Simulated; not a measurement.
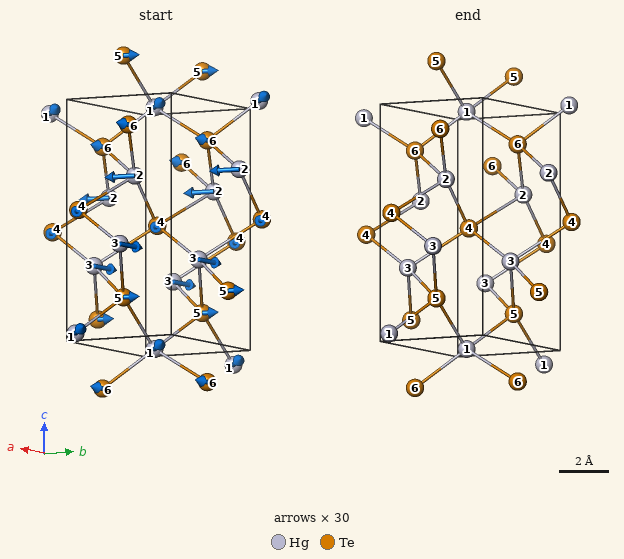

The structure of crystalline HgTe (set up in P3_121) before (left) and after (right) a relaxation, at one scale. The blue arrows give the displacements (the part carried along by the change of the cell is left out), magnified 30 times.

The picture is a ball-and-stick view of the cell of the calculation, seen from a free direction.

Case: relaxed again under DFT LDA, scalar-relativistic, plane waves, PAW.

These are results of DFT LDA, scalar-relativistic, plane waves, PAW, not measurements. (plane-wave cutoff 420 eV; k-point mesh 12 × 12 × 4; occupations gaussian; smearing width 0.02 eV; no spin polarisation; cell and atoms relaxed; force threshold 0.005 eV/Å; at most 50 steps)

Question: What changed between the two?

Answer: The run was cut off at its time limit before it had confirmed the relaxation, so the last structure need not be the relaxed one. The largest moves relative to the cell, 0.044 Å, are those of Hg1, Hg2 and Hg3. Hg2 goes along −b. By element the largest moves are Hg 0.044 Å, Te 0.024 Å. The drawn cell changes as follows: a = b 4.523 → 4.437 Å (−1.9 %), c 10.253 → 10.063 Å (−1.9 %); the volume changes by −5.6 %. Among the contacts that change: Hg1–Te5 3.127 → 3.037 Å, Hg1–Te5 (another image) 2.753 → 2.721 Å. The space group stays P3_121 (No. 152). Over 6 geometry steps the energy falls by 13.6 meV per atom. Largest force component: 0.21 eV/Å at the start, 0.00046 eV/Å at the end. Pressure: −2.52 GPa at the start and 0.00 GPa at the end. The run took 6.6 min on 1 thread of Intel(R) Xeon(R) Platinum 8259CL CPU @ 2.50GHz (Skylake/Cascade Lake), with other jobs on the host, peak memory 0.89 GiB.
